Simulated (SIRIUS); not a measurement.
# A series of single points on PdTe

System: PdTe (P6₃/mmc, 4 atoms in the cell).
Method: Kohn-Sham DFT of a periodic cell, PBEsol, dojo-sr-pbesol-0.4.1-standard, no spin polarisation (SIRIUS 7.12.0).

The 7 runs differ only in the geometry, by an even scaling of the cell at fixed fractional positions. The structure derives from an entry of the Crystallography Open Database.

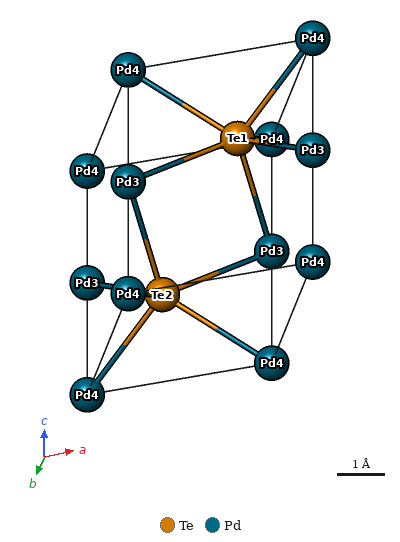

Figure 1. The structure of run 4 (ball-and-stick view of the cell of the calculation, seen at an oblique angle; atoms are numbered from 1 in the order of the input). An atom can appear more than once, as a periodic image.

### Input of run 4
```
{
  "control": {
    "processing_unit": "cpu",
    "verbosity": 2,
    "num_bands_to_print": 46,
    "print_forces": true,
    "print_stress": true
  },
  "parameters": {
    "electronic_structure_method": "pseudopotential",
    "xc_functionals": ["XC_GGA_X_PBE_SOL", "XC_GGA_C_PBE_SOL"],
    "gk_cutoff": 9.1,
    "pw_cutoff": 18.2,
    "ngridk": [7, 7, 5],
    "shiftk": [0, 0, 0],
    "smearing": "fermi_dirac",
    "smearing_width": 0.0018374661,
    "num_bands": 46,
    "num_mag_dims": 0,
    "num_dft_iter": 100,
    "energy_tol": 1e-08,
    "density_tol": 1e-06
  },
  "iterative_solver": {
    "type": "davidson",
    "min_tolerance": 1e-10
  },
  "mixer": {
    "type": "anderson",
    "beta": 0.7,
    "max_history": 8
  },
  "settings": {
    "tol_ne": 1e-10,
    "pseudo_grid_cutoff": 6.5
  },
  "unit_cell": {
    "lattice_vectors": [
      [7.846331842059, 0.0, 0.0],
      [-3.923165921029, 6.795122701834, 0.0],
      [0.0, 0.0, 10.718337606265]
    ],
    "atom_coordinate_units": "lattice",
    "atom_types": ["Te", "Pd"],
    "atom_files": {
      "Pd": "Pd.json",
      "Te": "Te.json"
    },
    "atoms": {
      "Te": [
        [0.6666666667, 0.3333333333, 0.75],
        [0.3333333333, 0.6666666667, 0.25]
      ],
      "Pd": [
        [0.0, 0.0, 0.5],
        [0.0, 0.0, 0.0]
      ]
    }
  }
}
```

Command:
```bash
upf_to_json Pd.upf
upf_to_json Te.upf
OMP_NUM_THREADS=4 sirius.scf --input=sirius.json --output=out.json --task=0
```

Run 6 differs from it as follows:
```diff
-      [7.846331842059, 0.0, 0.0],
-      [-3.923165921029, 6.795122701834, 0.0],
-      [0.0, 0.0, 10.718337606265]
+      [7.949584891272, 0.0, 0.0],
+      [-3.974792445636, 6.884542465431, 0.0],
+      [0.0, 0.0, 10.859384539054]
```

### Results, with one run withheld

```csv
run,volume per atom (Å³),"free energy per atom, from the lowest run given (meV)",pressure (GPa)
1,19.900,28.61,8.00
2,20.324,11.61,4.88
3,20.747,2.37,2.12
4,21.171,0.00,−0.32
5,21.594,3.70,−2.48
6,22.018,?,?
7,22.441,26.58,−6.07
```

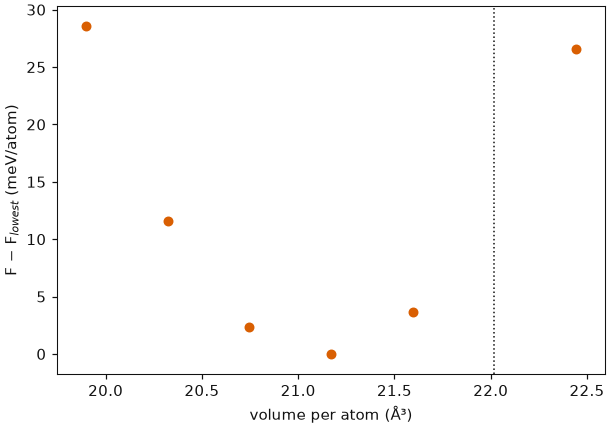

Figure 2. Free energy per atom of the runs given; the dotted line marks run 6.

Estimate the energy of run 6 from the others.

A cubic polynomial in V^(−2/3) (the Birch–Murnaghan form), fitted to the 6 runs given, misses them by at most 0.01 meV per atom. With x = V^(−2/3) − 0.13137 Å⁻², it reads F = 0.17817 + 958.74 x + 1.0116e+06 x² + 4.2331e+06 x³ (meV per atom). At run 6 it gives 12.78 meV per atom, and the run itself gives 12.77. The slope of the fit gives a pressure −dF/dV of −4.37 GPa there, and the run prints −4.39 GPa. The fit has its minimum at 21.116 Å³ per atom, where V d²F/dV² gives 116 GPa. Cell shape and fractional positions are held, so this is the stiffness under even scaling; the relaxed bulk modulus wasn't computed.

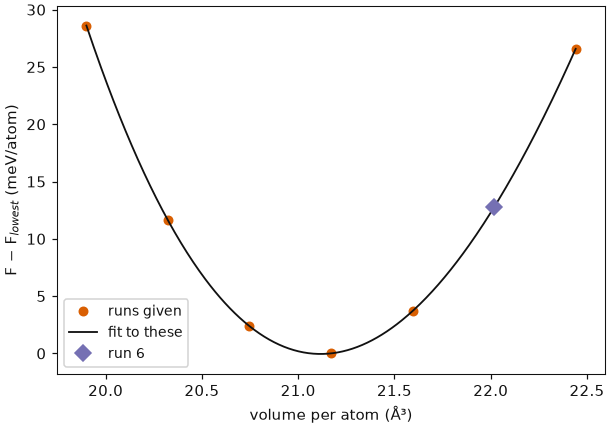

Figure 3. The fit and the withheld run.

### Some lines of the output (run 6)
```
[...]
[find] Free energy (E-TS)             :    -479.13435146 (Ha),    -958.26870292 (Ry)
[find] Efermi                         :       0.52300781
[find] Total energy                   :    -479.13369513 (Ha),    -958.26739025 (Ry)
[find] Free energy (E-TS)             :    -479.13435177 (Ha),    -958.26870355 (Ry)
[find] Efermi                         :       0.52298048
[find] Total energy                   :    -479.13369493 (Ha),    -958.26738986 (Ry)
[find] Free energy (E-TS)             :    -479.13435180 (Ha),    -958.26870361 (Ry)
[find] Efermi                         :       0.52297392
[find] Total energy                   :    -479.13369488 (Ha),    -958.26738975 (Ry)
[find] Free energy (E-TS)             :    -479.13435181 (Ha),    -958.26870362 (Ry)
[find] Efermi                         :       0.52297232
[find] Total energy                   :    -479.13369488 (Ha),    -958.26738976 (Ry)
[find] Efermi                         :       0.52297171
[find] Efermi                         :       0.52297169
```

Time and hardware: 7 timed runs behind this (PBEsol single point; inputs of 4 atoms) took 54 to 75 s of wall time each (median 60 s), on 4 threads of AMD EPYC 7R43 (Zen 3). The hosts were shared with other jobs.
